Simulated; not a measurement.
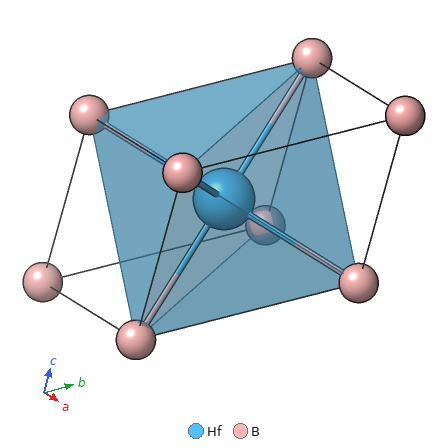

System: HfB, space group Fm-3m (No. 225). The picture shows the cell.

The given structure:
```yaml
crystal:
  lattice:
    - [0.00000, 2.31000, 2.31000]
    - [2.31000, 0.00000, 2.31000]
    - [2.31000, 2.31000, 0.00000]
  atoms:
    - { symbol: Hf, position: [0.50000, 0.50000, 0.50000] }
    - { symbol: B, position: [0.00000, 0.00000, 0.00000] }
```

Calculation: biaxial strain in the xy plane and strain along z of a crystal, fractional coordinates fixed, by plane-wave density functional theory with PAW datasets, free energies less that of the undisturbed cell. Level: PBEsol, no spin polarisation.

wave cutoff 420 eV; k mesh 18×18×18; occupations Gaussian; smearing width 0.15 eV; k shift (0, 0, 0) (mesh steps); start as given.

Predict the map of the energy change over strain zz and strain xx = yy. The grid: strain zz −0.08, −0.04, 0, 0.04, 0.08 ; strain xx = yy −0.08, −0.04, 0, 0.04, 0.08.

At the origin a neighbouring grid point lies 93 meV/atom lower, so the given structure isn't at the minimum of this landscape. The energy change is least, −93 meV/atom, at strain zz of 0.04 and strain xx = yy of 0.04, and largest, 1115 meV/atom, at strain zz of −0.08 and strain xx = yy of −0.08. Near the origin the softest direction lies along strain zz, turned by about 10° so that strain xx = yy takes the opposite sign; the curvature across the valley is 2.4 times that along it.

Energy change (meV/atom); rows strain xx = yy, columns strain zz:
|  | −0.08 | −0.04 | 0 | 0.04 | 0.08 |
| --- | --- | --- | --- | --- | --- |
| −0.08 | 1115 | 854 | 700 | 627 | 612 |
| −0.04 | 605 | 370 | 237 | 182 | 183 |
| 0 | 324 | 113 | 0 | −39 | −24 |
| 0.04 | 211 | 24 | −70 | −93 | −64 |
| 0.08 | 216 | 55 | −21 | −28 | 15 |

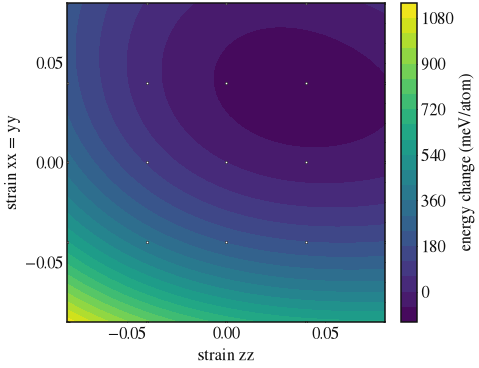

Limits of the calculation: reference crystal is not relaxed.

Timing: 24 of the runs behind this (PBEsol single point; inputs of 2 atoms) needed 3.9 to 15 s of wall time each (median 9.9 s), on one thread of Arm Neoverse V2. Launch command: `dft run input.yaml --threads 1 --pin off --max-ram 2560MiB --backend cpu --events-out ev --progress --plain --runs-dir out`. The hosts were shared, so the times are rough. The program was a development build.
